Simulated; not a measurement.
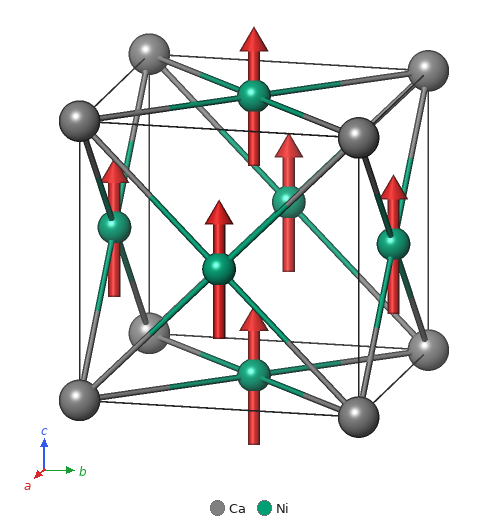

Drawn in the ball-and-stick manner and seen slightly off an axis. Lines trace the edges of the simulation cell. Arrows are the site magnetic moments above 0.25 μB; longer means larger, and red and blue are up and down (without spin-orbit coupling the axis itself is arbitrary).

This is the state reached for CaNi3. All computed values are from DFT PBEsol, scalar-relativistic, plane waves, PAW. Settings: a 420 eV plane-wave basis, 10×10×10 k-mesh, Gaussian smearing of 0.1 eV, collinear spins.

Q: What order do the moments form, and how large are they?

A: Ferromagnetic (within this cell). Site moments: 3 Ni +0.5 μB. The net spin moment of the whole cell is 1.3 μB.

The structure was taken from a structure listed in the Materials Project, with elements exchanged, so it need not be a known form of the compound. The cell was then strained or its atoms displaced on purpose. The program was used for an electronic-structure calculation on it.

At this level of theory the cell isn't at rest (stretched, at -18 GPa), so its distances can differ from those at equilibrium, the more so the softer the solid, and its magnetic state may change on relaxation.

Time and hardware: the PBEsol single point behind this (4 atoms in its input) took 61 s on one thread (processor not recorded). Launch command: `dft run input.yaml --threads 1 --pin off --max-ram 1331MiB --backend cpu --events-out ev --progress --plain --runs-dir out`. The program was a development build.
